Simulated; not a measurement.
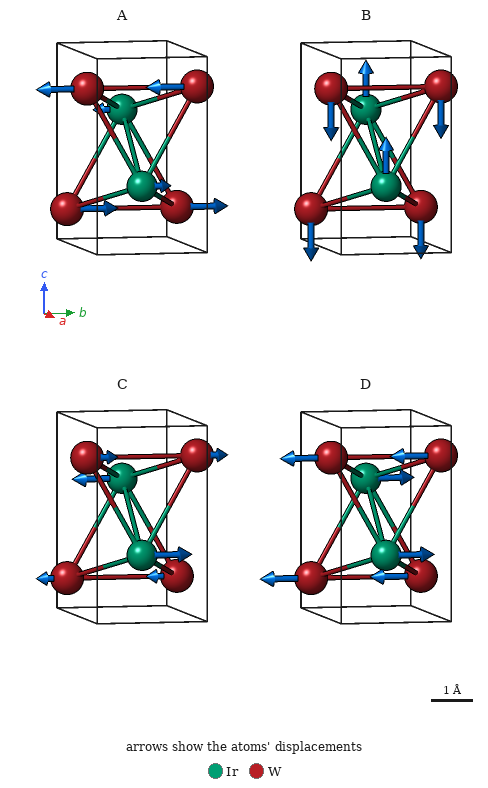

Four optical modes of crystalline IrW at the zone centre, in no order. Displacements are drawn as blue arrows; their common scale and sign are arbitrary. A ball-and-stick model of the cell of the calculation, seen from a free direction.

Computed with DFT PBE, scalar-relativistic, plane waves, PAW. (plane-wave cutoff 420 eV; k-point mesh 10 × 16 × 10; occupations fermi dirac; smearing width 0.15 eV; no spin polarisation)

The frequencies depend somewhat on the k-mesh and the smearing.

Q: Rank the modes by frequency, softest first.

A: A (101 cm⁻¹), C (115 cm⁻¹), D (141 cm⁻¹), B (169 cm⁻¹). A, B₃g: All motion is along b; atoms of one kind move against one another, with no net shift of any sublattice; the kinetic energy is shared as W 82 %, Ir 18 %. C, B₃g: All motion is along b; atoms of one kind move against one another, with no net shift of any sublattice; the kinetic energy is shared as Ir 82 %, W 18 %. D, B₂u: The W sublattice moves against the Ir sublattice, along b; the kinetic energy is shared as W 51 %, Ir 49 %. B, B₁u: The W sublattice moves against the Ir sublattice, along c; the kinetic energy is shared as W 51 %, Ir 49 %. The crystal is metallic in this run.

A run of the PBE phonon calculation behind this took 5.7 min on one thread of AMD EPYC 9R45 (Zen 5), with a peak memory of 1.8 GiB. Command: `dft run input.yaml --threads 1 --pin off --max-ram 2560MiB --backend cpu --events-out ev --progress --plain --runs-dir out`. The host was shared with other jobs. The program was a development build.
